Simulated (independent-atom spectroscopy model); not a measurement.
**Nb4N5: spectra and optical constants from atomic data**

Aim: from the formula and density of Nb4N5, work out its core-loss edges, its photoelectron survey, its attenuation of X-rays and its fluorescence spectrum.

The numbers are computed with independent-atom spectroscopy model (version 2): independent atoms, textbook formulas over atomic cross sections; no chemical shifts or fine structure; level and line energies, yields and scattering factors come from tables.

## 1. The sample

* formula: Nb4N5
* density: 7.225 g/cm³ (from a deposited cell)
* molar mass: 441.66 g/mol
* atoms per volume: 88.7 per nm³

```
element  atoms (%)  mass (%)
     Nb       44.4      84.1
      N       55.6      15.9
```

## 2. Core-loss edges

Model: core-loss signal of a thin specimen = atoms x partial cross section (first Born, Dirac-Hartree-Slater continuum), each subshell from its own tabulated edge; single scattering, no white lines; K, p, d and f edges from 35 to 3200 eV, the lower partner alone where a pair is split widely.

Settings:

```json
{
  "elements": ["Nb", "N"],
  "counts": [4, 5],
  "density": 7.225,
  "beam_energy": 100,
  "collection_angle": 10,
  "window": 100
}
```

Units: density in g/cm³, beam_energy in keV, collection_angle in mrad, window in eV.

Values from the result record (blanks as "-"):

```text
status: converged
edge_element: ["Nb", "Nb", "N", "Nb"]
edge_name: ["M45", "M23", "K", "L3"]
edge_energy [eV]: [202.3, 360.6, 401.6, 2371.0]
edge_cross_section [b]: [36311.0, 3609.2, 2718.1, 32.938]
edge_signal [% of strongest]: [100.0, 9.9396, 9.3569, 0.09071]
```

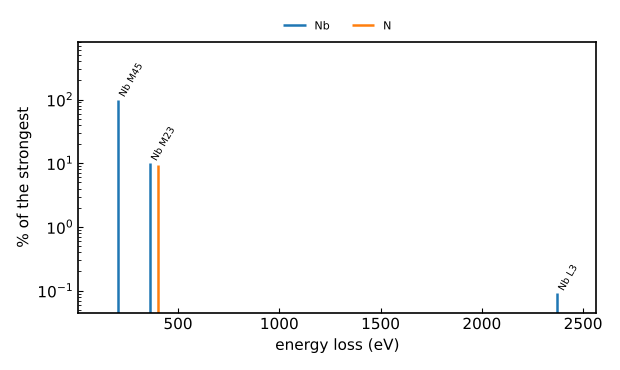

Stick spectrum (EELS), without widths or background.

## 3. XPS survey

Model: photoelectron survey: area = atoms x Dirac-Hartree-Slater cross section x dipole angular factor (unpolarised) x TPP-2M path with the stated gap; tabulated elemental binding energies, no chemical shifts, flat transmission; full shells over 14 eV, above 150 eV kinetic energy and 1 percent.

Settings:

```json
{
  "elements": ["Nb", "N"],
  "counts": [4, 5],
  "density": 7.225,
  "photon_energy": 1486.7,
  "source_analyser_angle": 54.7,
  "valence_electrons": 45,
  "tpp_gap_parameter": 0.0
}
```

Units: density in g/cm³, photon_energy in eV, source_analyser_angle in degrees, tpp_gap_parameter in eV.

Values from the result record (blanks as "-"):

```text
status: converged
peak_element: ["Nb", "Nb", "Nb", "Nb", "Nb", "Nb", "Nb", "N", "Nb"]
peak_orbital: ["4p3/2", "4p1/2", "4s", "3d5/2", "3d3/2", "3p3/2", "3p1/2", "1s", "3s"]
peak_binding [eV]: [30.8, 32.6, 56.4, 202.3, 205.0, 360.6, 376.1, 401.6, 466.6]
peak_area [% of strongest]: [16.685, 8.655, 8.6408, 95.057, 65.399, 100.0, 50.646, 39.198, 37.735]
```

With kinetic energies (work function left out):

```
    peak  binding (eV)  kinetic (eV)  area (%)
Nb 4p3/2          30.8        1455.9      16.7
Nb 4p1/2          32.6        1454.1      8.66
   Nb 4s          56.4        1430.3      8.64
Nb 3d5/2         202.3        1284.4      95.1
Nb 3d3/2         205.0        1281.7      65.4
Nb 3p3/2         360.6        1126.1       100
Nb 3p1/2         376.1        1110.6      50.6
    N 1s         401.6        1085.1      39.2
   Nb 3s         466.6        1020.1      37.7
```

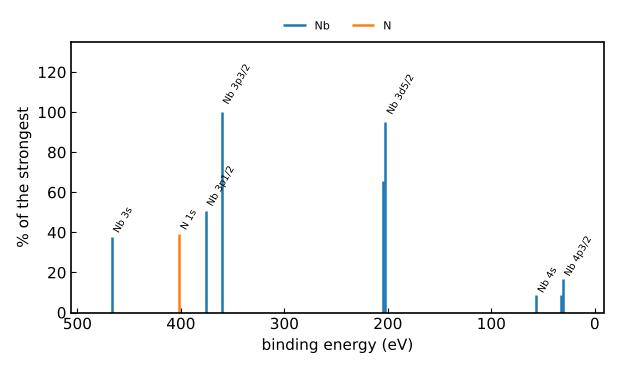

Stick spectrum (XPS); heights are relative areas.

## 4. Mass attenuation

Model: mass attenuation by the mixture rule over the Elam, Ravel and Sieber tables (photoabsorption, coherent and incoherent scattering); narrow-beam half-value layer.

Settings:

```json
{
  "elements": ["Nb", "N"],
  "counts": [4, 5],
  "density": 7.225,
  "photon_energy": [1.59, 4.48, 5.88, 15, 59.54, 122.1, 150, 200, 300, 661.7]
}
```

Units: density in g/cm³, photon_energy in keV.

Values from the result record (blanks as "-"):

```text
status: converged
mass_attenuation [cm^2/g]: [1450.6, 581.38, 284.55, 22.676, 3.4939, 0.55805, 0.35999, 0.2168, 0.13115, 0.074571]
half_value_layer [mm]: [0.00066136, 0.0016502, 0.0033716, 0.042307, 0.27458, 1.7192, 2.665, 4.4253, 7.3151, 12.865]
photo_share [%]: [99.619, 99.373, 98.931, 94.261, 91.858, 70.572, 59.595, 42.458, 21.832, 4.8698]
coherent_share [%]: [0.37958, 0.61885, 1.0496, 5.3203, 4.4889, 8.0239, 8.5633, 8.3269, 6.358, 2.3907]
incoherent_share [%]: [0.0010029, 0.0077859, 0.019792, 0.41878, 3.6535, 21.404, 31.842, 49.216, 71.81, 92.74]
```

Linear coefficient and transmission through 1 mm:

```
energy (keV)  μ/ρ (cm²/g)  μ (1/cm)  half-value layer (mm)  through 1 mm
       1.590         1450     10500               6.61e-04       < 1e-13
       4.480          581      4200                0.00165       < 1e-13
       5.880          285      2060                0.00337       < 1e-13
       15.00         22.7       164                 0.0423       7.7e-08
       59.54         3.49      25.2                  0.275         0.080
       122.1        0.558      4.03                   1.72          0.67
       150.0        0.360      2.60                   2.67          0.77
       200.0        0.217      1.57                   4.43          0.86
       300.0        0.131     0.948                   7.32          0.91
       661.7       0.0746     0.539                   12.9          0.95
```

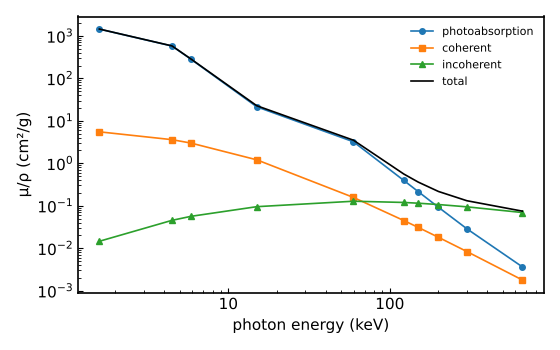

Mass attenuation by process at the energies asked; the lines only join the points, and edges between them don't show.

## 5. XRF spectrum

Model: primary fluorescence of a thick sample under monochromatic X-rays (Sherman equation, cascade cross sections of xraylib); no secondary enhancement or detector response; lines over 1 keV and 0.3 percent, close pairs merged; depth is the 1/e depth of the way in and out.

Settings:

```json
{
  "elements": ["Nb", "N"],
  "counts": [4, 5],
  "density": 7.225,
  "photon_energy": 59.54,
  "incidence_angle": 30,
  "take_off_angle": 60
}
```

Units: density in g/cm³, photon_energy in keV, incidence_angle in degrees, take_off_angle in degrees.

Values from the result record (blanks as "-"):

```text
status: converged
line_element: ["Nb", "Nb", "Nb", "Nb"]
line_name: ["Ka2", "Ka1", "Kb1+3", "Kb2"]
line_energy [keV]: [16.521, 16.615, 18.617, 18.952]
line_intensity [% of strongest]: [51.753, 100.0, 31.463, 4.7893]
line_depth [um]: [51.043, 51.63, 64.211, 66.309]
```

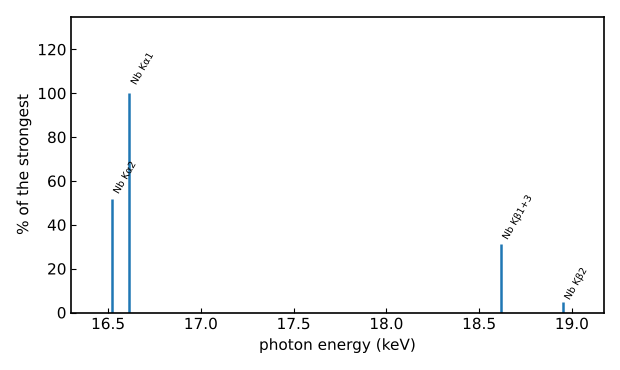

Stick spectrum (XRF); heights are relative areas.

## 6. Outcome

| quantity | value |
| --- | --- |
| strongest loss edge | Nb M45, 202.3 eV |
| strongest photoelectron peak | Nb 3p3/2, 360.6 eV |
| half-value layer at 1.590 and 661.7 keV | 6.61e-04 and 12.9 mm |
| strongest fluorescence line | Nb Kα1, 16.62 keV |
| depth of that line | 51.6 μm |

In words: In the loss spectrum the strongest is Nb M45 at 202.3 eV; Nb gives 92 % of the summed signal with 44 % of the atoms. In the survey the strongest is Nb 3p3/2 at 360.6 eV; Nb gives 91 % of the summed signal with 44 % of the atoms. Nb 3d5/2 follows closely at 95 %. The 2s peaks of N, O and F are left out. Absorption leads at 150.0 keV and Compton scattering from 200.0 keV on. The strongest feature of the fluorescence is Nb Kα1 at 16.62 keV. With 44 % of the atoms, Nb carries 100 % of the listed signal. N shows nothing within the model's range and threshold. Bonding is absent from the model, so shifts and fine structure near edges are missing.
